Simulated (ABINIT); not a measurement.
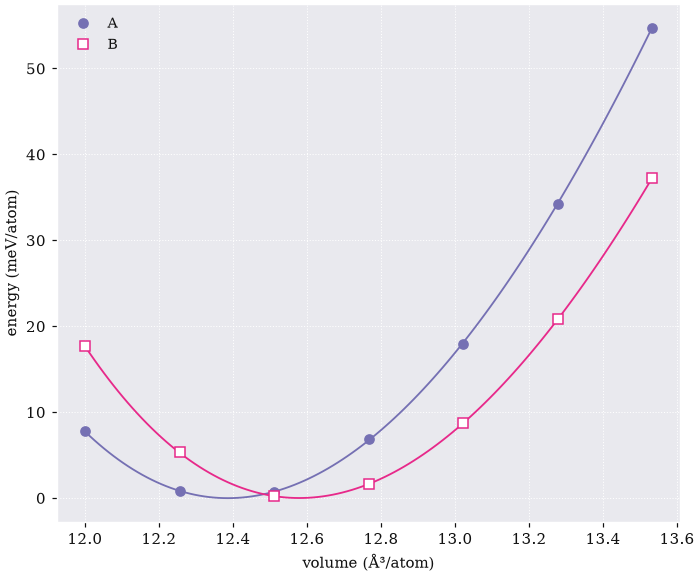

The figure compares two calculations of the energy against volume, each curve from its own zero. The first is for Cu₃Pt, space group Pm-3m (No. 221).

The cell holds 4 atoms.

How it was computed, with ABINIT 10.8.3: plane-wave DFT, no spin polarisation; energies at scaled volumes of the given cell, shape and fractions fixed, counted from the fit's minimum, third-order Birch-Murnaghan fit. Level: r2SCAN.

| setting | value |
| --- | --- |
| k mesh | 7×7×7 |
| occupations | Fermi–Dirac |
| smearing width | 0.05 eV |
| potentials | JTH PAW PBE v2.0 |
| wave cutoff | 843.6 eV |
| program settings | ecut fine grid 1442.2 eV |

In the second, the level changes from r2SCAN to PBEsol. The second calculation uses wave cutoff 707.496 eV.

> Which of A and B is the second calculation, and what did the change do?

A. The equilibrium volume falls from 12.58 to 12.39 Å³/atom (−1.5 %) and the bulk modulus hardly changes (192 and 195 GPa).

For both, limits of the calculation: pressures at fixed basis lie under the slope of the energies; spin-orbit coupling left out, heavy elements.

V0 and the bulk modulus come from third-order Birch–Murnaghan fits.

Wall times with 4 atoms in the input: PBEsol equation of state, 21 min on one thread of AMD EPYC 7R43 (Zen 3); r2SCAN equation of state, 31 min on 4 MPI ranks of Intel Xeon at 2.5 GHz (Skylake/Cascade Lake). Launch command of the longer: `mpirun --bind-to none -np 4 abinit run.abi > log 2>&1`. This isn't a like-for-like benchmark. The hosts were shared with other jobs.
